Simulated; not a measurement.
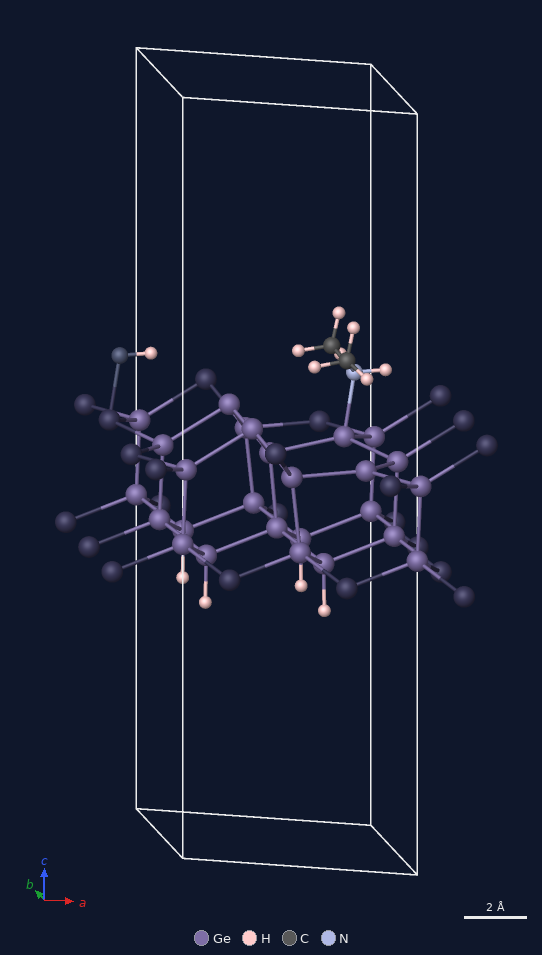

A ball-and-stick rendering, viewed from the side at a slight tilt. One simulation cell is framed, with atoms on its boundary repeated. Atoms of adjacent cells appear where they bond to atoms in the box, in fainter colours.

Ge16H11C2N, a = 8.06 Å, b = 8.06 Å, c = 25.21 Å, α = 90.00°, β = 90.00°, γ = 120.00°.

Results below were computed with an electronic-structure code, DFT PBE+D3(BJ), scalar-relativistic, plane waves, PAW; the settings were wavefunction cutoff 420 eV, a 3×3×1 grid in reciprocal space, Gaussian smearing of 0.1 eV, no spin polarisation.

**Metal or not?**

A semiconductor at this level, with a gap of 0.12 eV on the k-mesh (the true edges may lie between mesh points, so the gap can be somewhat smaller).

It goes back to a structure based on an entry of the Crystallography Open Database, from which, or from its relaxed cell, a slab was cut and an adsorbate added. The atoms were relaxed in a fixed cell with DFT PBE+D3(BJ), scalar-relativistic, plane waves, PAW, but for eight held in place.

Timing: the PBE+D3(BJ) relaxation behind this (30 atoms in its input) took 28 min of wall time on 4 threads of Intel Xeon at 2.5 GHz (Skylake/Cascade Lake), with a peak memory of 4.2 GiB. The host was shared with other jobs. The program was a development build.
